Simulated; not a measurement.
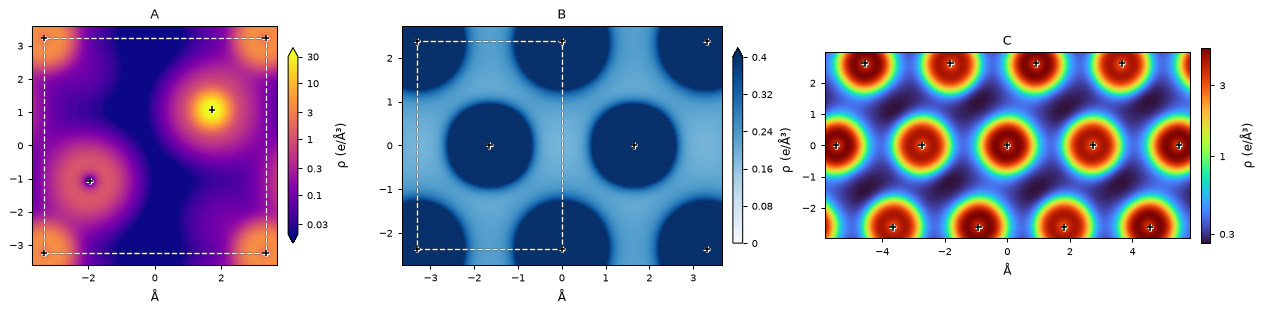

The valence pseudo-density of 3 systems, each on a plane through atoms (crosses mark nuclei in the plane).

Computed with an electronic-structure code, Kohn-Sham DFT of a periodic cell, HSE06, built-in PAW.

System 1: TaTi, the (010) plane of the conventional cell. Space group Cmmm; a cell that goes back to a database of computed crystals (as listed there, or changed since), not necessarily the ambient phase; computed pressure about −5 GPa in this cell.

System 2: TaW, the (111) plane of the conventional cell. Space group Cmmm; a cell that goes back to a database of computed crystals (as listed there, or changed since), not necessarily the ambient phase; computed pressure about 10 GPa in this cell.

System 3: ZrSeS, the (110) plane of the conventional cell. Space group P3m1; a cell that goes back to a database of computed crystals (as listed there, or changed since), not necessarily the ambient phase.

```
Zr Se S
1.0
     3.73738    0.00000    0.00000
    -1.86869    3.23667    0.00000
     0.00000    0.00000    6.67066
Zr Se S
1 1 1
Direct
  0.00000 0.00000 0.01167
  0.66667 0.33333 0.77024
  0.33333 0.66667 0.21808
```

### Which map belongs to which system?

Panel A is system 3, ZrSeS: the plane holds Zr, Se and S. Zr–S (2.56 Å): the density is about 0.45 e/Å³ at the midpoint. Panel B is system 1, TaTi: the plane holds Ta and Ti. Ta–Ti (2.89 Å): ρ is about 0.23 e/Å³ halfway. Panel C is system 2, TaW: the plane holds W and Ta. Ta–W (2.74 Å): the density is about 0.39 e/Å³ at the midpoint.

Wall-clock times: HSE06 single point (2 runs, 2 atoms), 17 to 23 s each; HSE06 cell relaxation (3 atoms), 2.9 min. They ran on one NVIDIA H100 GPU, with 2 threads of AMD EPYC 7R13 (Zen 3). Each time covers all that its run computed. The hosts were shared with other jobs. The program was a development build.
